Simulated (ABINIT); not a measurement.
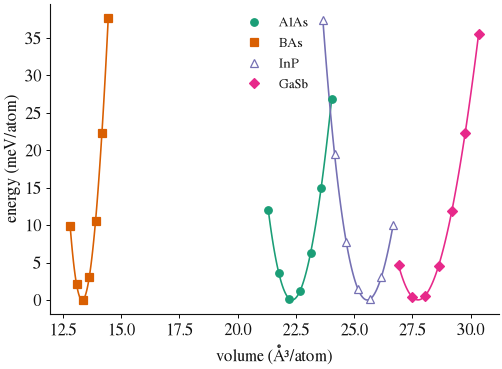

The figure shows the energy against volume, with one curve for each compound, for AlAs, BAs, GaSb and InP (all in space group F-43m (No. 216)).

Computed with ABINIT 10.8.3: plane-wave DFT, no spin polarisation; energies at scaled volumes of the given cell, shape and fractions fixed, counted from the fit's minimum, third-order Birch-Murnaghan fit. Level: LDA.

```csv
setting,value
occupations,Fermi–Dirac
smearing width,0.05 eV
potentials,JTH PAW LDA v2.0 sp
```

Settings that differ: AlAs: wave cutoff 544 eV, k mesh 8×8×8; BAs: wave cutoff 408 eV, k mesh 10×10×10; InP: wave cutoff 544 eV, k mesh 8×8×8; GaSb: wave cutoff 544 eV, k mesh 8×8×8.

Question: Order the curves by fitted equilibrium volume, smallest first.

Answer: BAs 13.325, AlAs 22.336, InP 25.565, GaSb 27.745 Å³/atom.

Question: Order the curves by fitted bulk modulus, smallest first.

Answer: GaSb 55.4, InP 72.5, AlAs 75.8, BAs 147.6 GPa.

Caveats: pressures at fixed basis lie under the slope of the energies.

Time and hardware: 4 timed runs behind this (LDA equation of state; inputs of 2 atoms) took 27 s to 2 min of wall time each, on one thread of various Arm Neoverse and Intel Xeon processors. Launch command: `abinit run.abi > log 2>&1`. The hosts were shared, so the times are rough.
